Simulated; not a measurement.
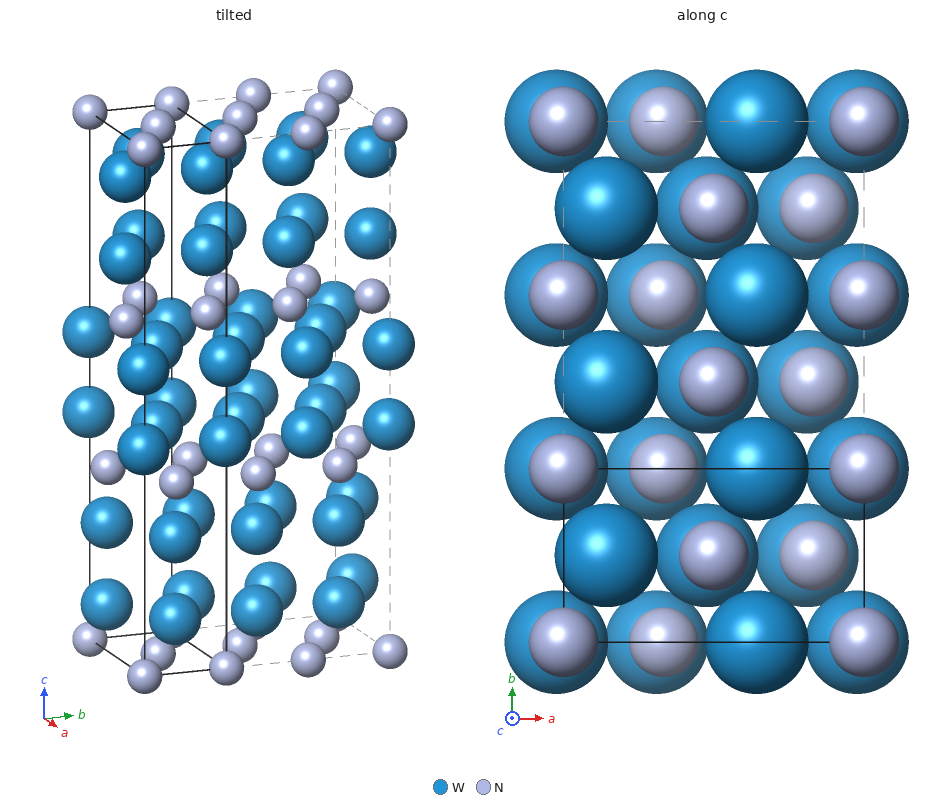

View slightly off an axis and along the c axis, drawn as a spheres-only model. A block of 1×3×1 cells is shown, with one conventional unit cell in solid outline.

W2N, space group Cm (No. 8), a = 4.85 Å, b = 2.80 Å, c = 17.45 Å, α = 90.00°, β = 90.00°, γ = 90.00°.

All computed values are from DFT PBEsol, scalar-relativistic, plane waves, PAW. Settings: plane waves to 420 eV, k-points about 0.14 Å⁻¹ apart, Gaussian smearing of 0.15 eV, no spin polarisation.

Is the electronic structure metallic or gapped?

Answer. No gap: in this calculation bands cross the Fermi level.

Give the pressure and its sign.

Answer. The computed pressure is 2.4 GPa (compressed: it would expand).

The cell started as a structure listed in the Materials Project. The cell was then strained or its atoms displaced on purpose. It went into a calculation with the program.

At this level of theory the run's own cell isn't at rest (forces up to 2.6 eV/Å), so its distances can differ from those at equilibrium, the more so the softer the solid.

Time and hardware: the PBEsol single point behind this (9 atoms in its input) needed 54 s (wall time) on 2 threads of Intel Xeon 6975P-C (Granite Rapids), with a peak memory of 1.7 GiB. The host was shared, so the time is rough. The program was a development build.
